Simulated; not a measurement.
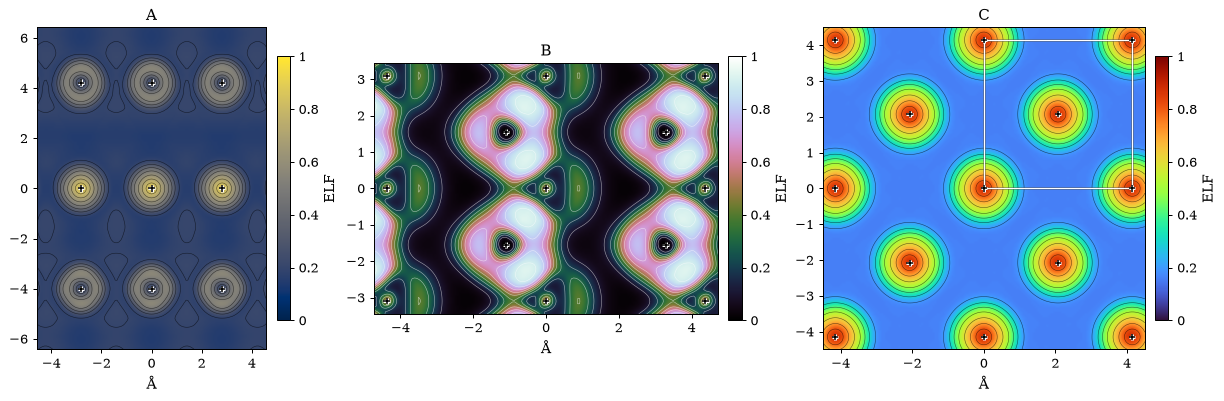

The electron localisation function of 3 systems, each on a plane through atoms (crosses mark nuclei in the plane).

These are results of DFT PBE, scalar-relativistic, plane waves, PAW, not measurements.

System 1: SiC, the (110) plane of the conventional cell. Space group F-43m.

System 2: Ag, the (010) plane of the conventional cell. Space group Fm-3m; computed without spin polarisation.

System 3: AgPd2, the (010) plane of the conventional cell. Space group P4/nmm.

Match each panel to its system.

Panel A is system 3, AgPd2: the plane holds Ag and Pd. Pd–Pd (2.82 Å): the ELF is about 0.20 at the midpoint; no shared electron pair shows on this line. Panel B is system 1, SiC: the plane holds Si and C. Si–C (1.90 Å): the ELF peaks at about 0.95 between the atoms; a covalent bond. Panel C is system 2, Ag: the plane holds Ag. Ag–Ag (2.93 Å): the ELF is about 0.15 at the midpoint; no localised pair shows between them.

Time and hardware: 3 timed runs behind this (PBE cell relaxation) needed 3.7 to 36 s of wall time each, on 1 to 4 threads of various AMD EPYC, Arm Neoverse and Intel Xeon processors. The hosts were shared, and the program was a development build.
